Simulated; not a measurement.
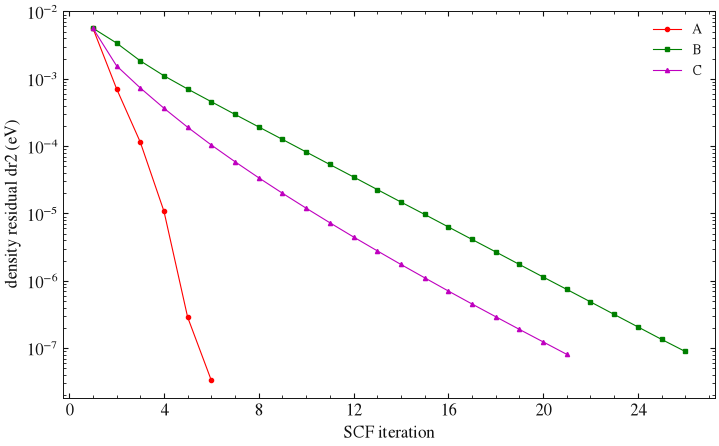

The same cell was run with different SCF settings; each curve is one run.
- system: SnS (Pnma, 8 atoms in the cell)
- method: DFT, PBE, PAW, plane waves, scalar-relativistic; cutoff 420 eV, 2×6×5 k-mesh, Fermi–Dirac smearing of 0.05 eV
All start from atomic densities corrected by a trained network.

A: default SCF settings
B: linear mixing, beta 0.5, no preconditioner
C: linear mixing, beta 0.4, Kerker

Q: Which runs converged, and in how many iterations?

A: Run A converged in 6 iterations. Run C converged in 21 iterations. Run B converged in 26 iterations.

Q: Which is quickest by iteration count?

A: Run A (default SCF settings), with 6 against 21 for the next.

The converged runs agree in energy within 1 meV per atom.

Cost: 3 timed runs behind this (inputs of 8 atoms) took 12 to 23 s of wall time each, on 2 threads of Arm Neoverse V1. The hosts were shared with other jobs. The program was a development build.
